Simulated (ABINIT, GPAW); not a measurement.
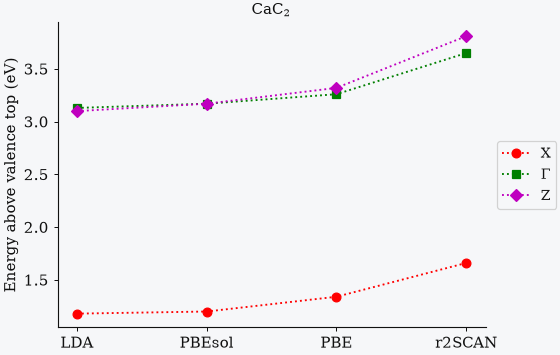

Lowest conduction level at each named k point, counted from the valence-band top at Z, by several methods on one cell of CaC₂, space group I4/mmm, 3 atoms in the primitive cell; a = 3.869 Å, c = 6.404 Å (tetragonal axes). All runs are without spin-orbit coupling and carry no moments. In reduced coordinates of the cell that was run, X is (0.5, −0.5, 0) and Z is (0.5, 0.5, −0.5).

```csv
method,program,X (eV),Γ (eV),Z (eV)
LDA,ABINIT,1.18,3.13,3.10
PBEsol,ABINIT,1.20,3.17,3.17
PBE,ABINIT,1.34,3.26,3.32
r2SCAN,GPAW,1.66,3.65,3.81
```

What does TB-mBJ give? It was run as: TB-mBJ, GPAW PAW data sets for LDA (gpaw-data 1.2.1), 6×6×6 k mesh, 800 eV cutoff, Fermi-Dirac smearing of 0.05 eV (GPAW 26.7.0).

Answer. A meta-GGA of this kind opens the gap over the LDA and GGA values shown, the highest of which is 1.34 eV (PBE) at X. TB-mBJ gives 2.70 eV at X, 4.44 eV at Γ and 4.81 eV at Z, which is +1.36 eV from PBE at X.

How do the methods rank at X?

Answer. From low to high: LDA 1.18, PBEsol 1.20, PBE 1.34, r2SCAN 1.66, TB-mBJ 2.70 eV. Too close to rank are LDA against PBEsol (different potentials and cutoffs).

Do the methods agree on which of these conduction levels is lowest?

Answer. Yes: all put it at X.

Settings. LDA: PseudoDojo NC SR LDA v0.4.1 standard, 8×8×8 k mesh, 844 eV cutoff, Fermi-Dirac smearing of 0.05 eV (ABINIT 10.8.3 (patched build)). PBEsol: PseudoDojo NC SR PBEsol v0.4 stringent, 8×8×8 k mesh, 1007 eV cutoff, Fermi-Dirac smearing of 0.05 eV (ABINIT 10.8.3 (patched build)). PBE: PseudoDojo NC SR PBE v0.4.1 standard, 8×8×8 k mesh, 844 eV cutoff, Fermi-Dirac smearing of 0.05 eV (ABINIT 10.8.3 (patched build)). r2SCAN: GPAW PAW data sets (gpaw-data 1.2.1), 6×6×6 k mesh, 800 eV cutoff, Fermi-Dirac smearing of 0.05 eV (GPAW 26.7.0).

These are five of the 8 methods that were run on this cell. The runs come from different programs and meshes, which adds differences of its own. The cell comes from a database of computed structures, and whether it is the stable form of this composition wasn't checked. LDA, GGA and most meta-GGA functionals understate gaps. r2SCAN and TB-mBJ: the PAW data sets were made with another functional. TB-mBJ: this is a model potential built to give gaps, with no total energy.

Wall-clock times with 3 atoms in the input: TB-mBJ single point in GPAW, 89 s on one thread; r2SCAN band structure in GPAW, 3.2 min on one thread. They ran on Arm Neoverse V1 or Intel Xeon 6975P-C (Granite Rapids). This isn't a like-for-like benchmark. The hosts were shared, so the times are rough.
